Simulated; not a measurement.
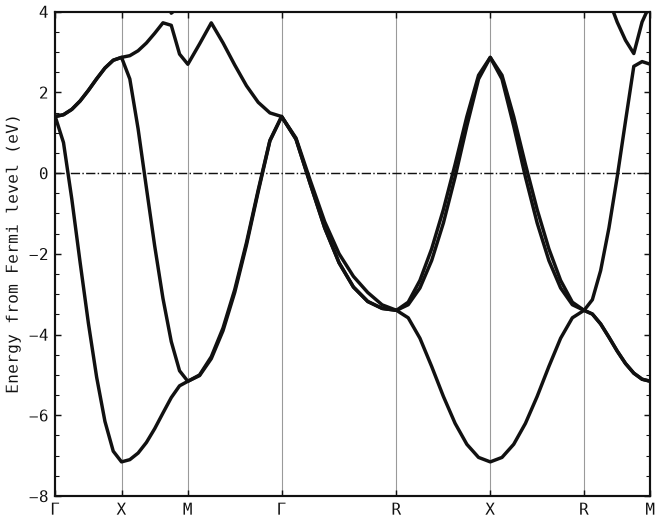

Band structure. Energies are counted from the Fermi level. The path runs straight from each named point to the next.

The input:

```
crystal:
  lattice:
    - [2.81056302, 0.0, 0.0]
    - [0.0, 2.81056302, 0.0]
    - [0.0, 0.0, 2.81056302]
  atoms:
    - { symbol: Se, position: [0.0, 0.0, 0.0] }
kpoints:
  mp_grid: { grid: [12, 12, 12] }
  band_path:
    path:
      - [0.0, 0.0, 0.0]
      - [0.0, 0.5, 0.0]
      - [0.5, 0.5, 0.0]
      - [0.0, 0.0, 0.0]
      - [0.5, 0.5, 0.5]
      - [0.0, 0.5, 0.0]
      - [0.5, 0.5, 0.5]
      - [0.5, 0.5, 0.0]
    npoints: 8
scf:
  occupations: { method: fermi_dirac, width: 0.03 }
hamiltonian:
  xc: pbesol
  pseudopotentials: { kind: all_electron, lapw: { basis_error: 0.0005 } }
output:
  forces: true
  stress: true
  eigenvalues: true
  populations: true
  dos: { projected: true, de: 0.2, e_range: [-14, 8] }
```

> Metal, semiconductor or insulator?

A metal: 3 bands cross the Fermi level along this path.

> On which lines of the path do bands cross the Fermi level?

Bands cross the Fermi level on every line of the path.

> Which levels at M lie nearest to the Fermi level?

At M the nearest levels lie 5.16 eV below and 2.69 eV above the Fermi level.

The run behind this took 8 s (wall time) on one thread (processor not recorded). The program was a development build.
